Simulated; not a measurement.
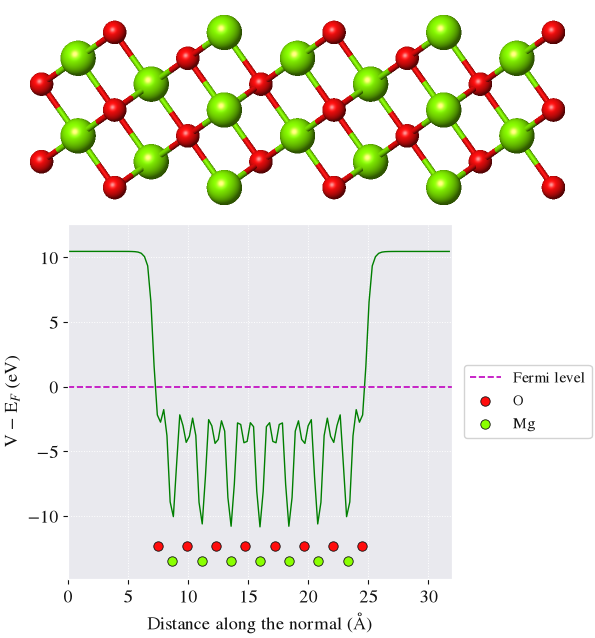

Write a caption with the findings.

Plane-averaged electrostatic potential energy of an electron across the slab; circles at the bottom mark the heights of the atoms. The structure is drawn too. System: a (111) slab cut from MgO (Fm-3m), of composition Mg$_{7}$O$_{8}$ (not the bulk's), ended by O planes, 15 atoms in the cell, repeats removed: −2. Method: DFT r2SCAN, scalar-relativistic, plane waves, PAW, no spin polarisation, 9×9×1 k mesh, 500 eV cutoff, Gaussian smearing of 0.05 eV.

The work function is 10.45 eV on the top face and 10.46 eV on the bottom face. The two vacuum levels nearly agree, so the slab has next to no dipole along its normal. The outermost atoms are 17.0 Å apart, which leaves 15.0 Å of vacuum in a cell 32.0 Å high.

The atoms aren't at rest in this cell (largest force 1.0 eV/Å), so the relaxed material can differ.

The r2SCAN single point behind this (15 atoms in its input) needed 35 s of wall time on one thread of Intel Xeon Gold 6455B (Sapphire Rapids), with a peak memory of 1.1 GiB. The host was shared with other jobs. The program was a development build.
